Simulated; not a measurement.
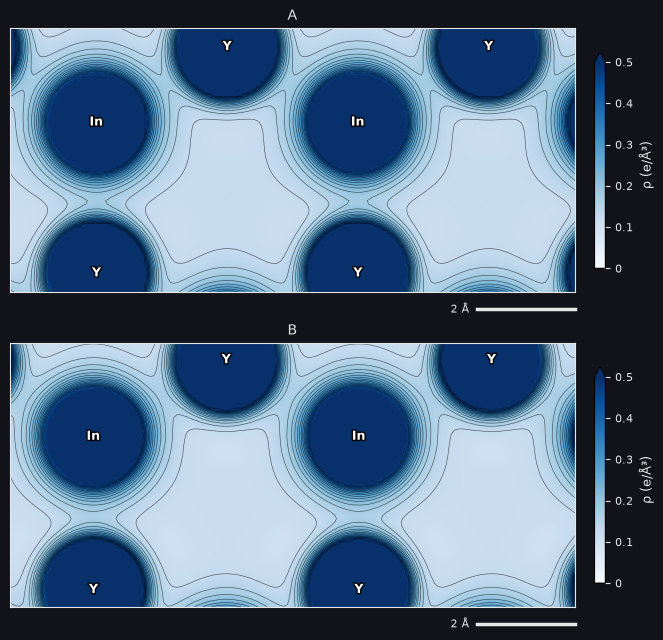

Y$_{2}$In. The valence charge density (pseudo) of two cells that differ in size, on the (001) plane of each (indices in the axes of the calculation cell), at one length scale and on one colour scale: B has 28.5 Å³ an atom and A 27.3.

Space group P6₃/mmc.

These are results of DFT PBEsol, scalar-relativistic, plane waves, PAW, not measurements.

Core electrons are frozen (PAW), and the valence fields are smoothed inside the atomic spheres.

The larger cell:

```cif
data_structure
_symmetry_space_group_name_H-M 'P 1'
_symmetry_Int_Tables_number 1
_cell_length_a 5.4072
_cell_length_b 5.4072
_cell_length_c 6.7525
_cell_angle_alpha 90.000
_cell_angle_beta 90.000
_cell_angle_gamma 120.000
_cell_volume 170.98
loop_
_atom_site_label
_atom_site_type_symbol
_atom_site_fract_x
_atom_site_fract_y
_atom_site_fract_z
_atom_site_occupancy
Y1 Y 0.33333 0.66667 0.75000 1
Y2 Y 0.66667 0.33333 0.25000 1
Y3 Y 0.00000 0.00000 0.00000 1
Y4 Y 0.00000 0.00000 0.50000 1
In1 In 0.33333 0.66667 0.25000 1
In2 In 0.66667 0.33333 0.75000 1
```

The smaller cell: a = 5.327 Å, b = 5.327 Å, c = 6.653 Å, α = 90.00°, β = 90.00°, γ = 120.00°.

What does the compression do to the bonding and the properties?

From the larger cell to the smaller, Y–In goes from 3.12 to 3.08 Å, and the density at its midpoint from 0.17 to 0.18 e/Å³; the pressure goes from −2.4 to 0.0 GPa.

Wall time of the runs with 6 atoms in the input: PBEsol single point, 33 s on one thread of Intel Xeon Platinum 8488C (Sapphire Rapids); PBEsol cell relaxation, 3 min on one thread of Arm Neoverse V1. The times give a sense of scale, and aren't a controlled comparison. The hosts were shared, so the times are rough. The program was a development build.
